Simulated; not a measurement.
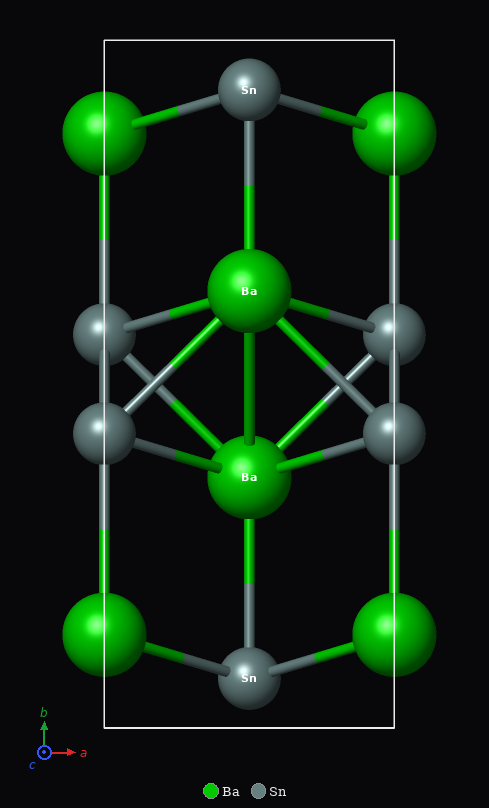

The structure above is drawn in ball-and-stick style and viewed along the c axis. The conventional unit cell is drawn as a box.

Size of the cell: a = 5.37 Å, b = 12.73 Å, c = 4.72 Å, α = 90.00°, β = 90.00°, γ = 90.00°.

> Find the formula by counting the atoms in the cell.

BaSn. The cell holds 4 Ba, 4 Sn, counting shared atoms by their share.

> Identify the Bravais lattice.

Base-centred orthorhombic.

Origin of the cell: a structure listed in the Materials Project. Earlier steps of the study may have refined or changed the cell and positions. The program was used for an electronic-structure calculation on it.

Run time: the run behind this (4 atoms in its input) took 68 s of wall time on one thread (processor not recorded). The program was a development build.
